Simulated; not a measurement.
```yaml
crystal:
  lattice:
    - [3.83191, 0.00000, 0.00000]
    - [-1.91595, 3.31853, 0.00000]
    - [0.00000, 0.00000, 34.82568]
  atoms:
    - { symbol: Si, position: [0.66667, 0.33333, 0.21536] }
    - { symbol: Si, position: [0.33333, 0.66667, 0.23834] }
    - { symbol: Si, position: [0.33333, 0.66667, 0.30641] }
    - { symbol: Si, position: [0.66667, 0.33333, 0.32939] }
    - { symbol: Si, position: [0.66667, 0.33333, 0.39746] }
    - { symbol: Si, position: [0.33333, 0.66667, 0.42044] }
    - { symbol: Si, position: [0.33333, 0.66667, 0.48851] }
    - { symbol: Si, position: [0.66667, 0.33333, 0.51149] }
    - { symbol: Si, position: [0.66667, 0.33333, 0.57956] }
    - { symbol: Si, position: [0.33333, 0.66667, 0.60254] }
    - { symbol: Si, position: [0.33333, 0.66667, 0.67061] }
    - { symbol: Si, position: [0.66667, 0.33333, 0.69359] }
    - { symbol: Si, position: [0.66667, 0.33333, 0.76166] }
    - { symbol: Si, position: [0.33333, 0.66667, 0.78464] }
```

Changed on purpose from its base cell (repeats removed: -2); not relaxed (largest force 0.9 eV/Å).

Method: DFT r2SCAN, scalar-relativistic, plane waves, PAW.

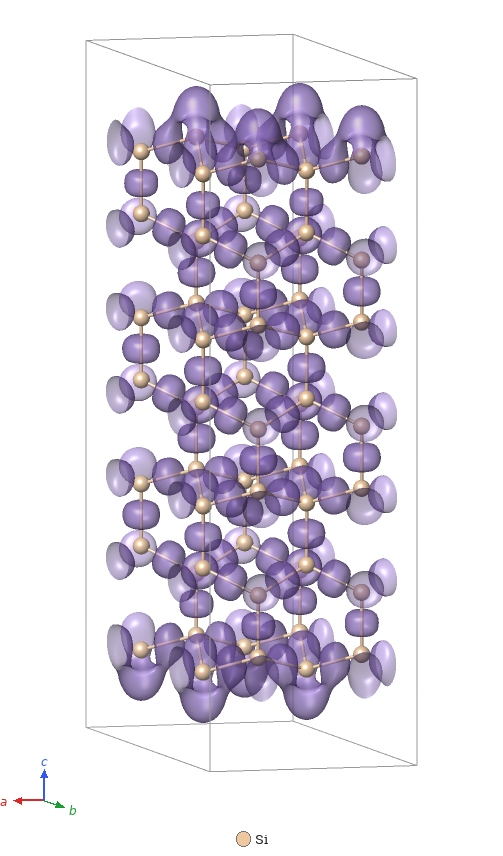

Si (slab). Isosurface of the electron localisation function at 0.8 (purple), seen at an oblique angle. Only the valence region is drawn (cores and ρ < 0.01 e/Å³ removed). Sticks mark near contacts.

Q: What do the ELF domains correspond to?

A: At this value the surface marks out 21 regions between bonded Si–Si atoms and two regions on Si in which the atom's valence shell and bonds are merged, counted in one cell of 14 atoms. Counts are for one cell; the picture repeats the cell along the surface.

Values along some short contacts:
Si–Si (2.35 Å): the ELF peaks at about 0.95 between the atoms.

Time and hardware: the r2SCAN single point behind this (14 atoms in its input) took 98 s on one thread of Intel Xeon at 2.7 GHz, with a peak memory of 1.5 GiB. The command was `dft run input.yaml --threads 1 --pin off --max-ram 2560MiB --backend cpu --events-out ev --progress --plain --runs-dir out`. The host was shared, so the time is rough. The program was a development build.
